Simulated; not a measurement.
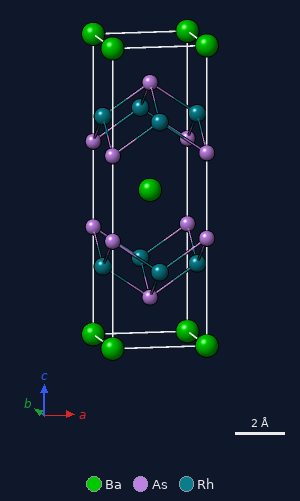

Normal modes of a crystal of BaAs₂Rh₂, at the zone centre. The picture is a ball-and-stick view of the conventional cell (2 times the calculation's cell), seen slightly off an axis. Lengths and directions refer to the drawn axes. Only the shorter bonds are drawn.

Theory: DFT LDA, scalar-relativistic, plane waves, PAW. Set-up: plane-wave cutoff 420 eV; k-point mesh 12 × 12 × 12; occupations fermi dirac; smearing width 0.15 eV; no spin polarisation.

The frequencies depend somewhat on the k-mesh and the smearing.

**Which optical modes does it have, at what frequencies, and is it stable there?**

The calculation's cell holds 5 atoms, so there are 12 optical modes, in 8 levels. The optical modes span 2E_u + 2A₂u + 2E_g + B₁g + A₁g. No level is unstable.

```
level  symmetry  frequency (cm⁻¹)         activity
    1       E_u                84  infrared-active
    2       A₂u               101  infrared-active
    3       E_g               135     Raman-active
    4       B₁g               159     Raman-active
    5       E_u               233  infrared-active
    6       A₂u               235  infrared-active
    7       A₁g               241     Raman-active
    8       E_g               258     Raman-active
```

The crystal is a metal, so free carriers screen the infrared response.

The modes drawn as arrows (one member of each degenerate set), 6 of the levels:

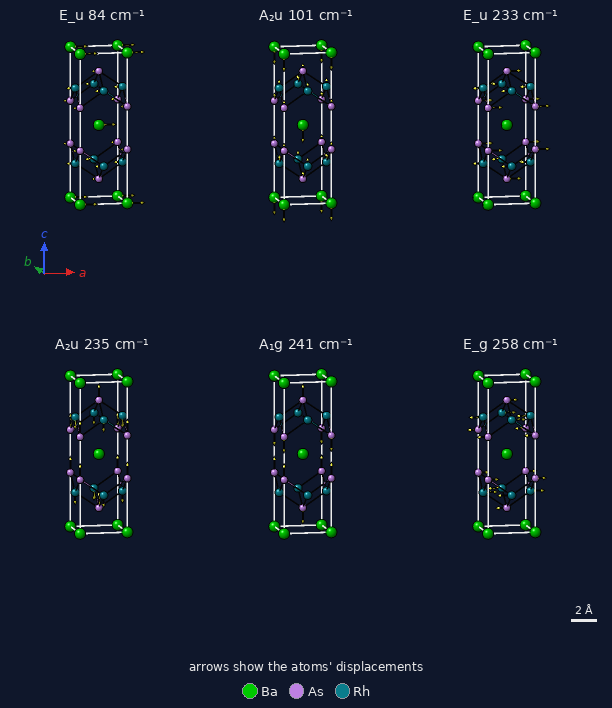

The LDA phonon run behind this took 22 min (wall time) on 2 threads of Intel Xeon at 2.5 GHz (Skylake/Cascade Lake), with a peak memory of 4 GiB. Launch command: `dft run input.yaml --threads 2 --pin off --max-ram 6144MiB --backend cpu --events-out ev --progress --plain --runs-dir out`. The host was shared, so the time is rough. The program was a development build.
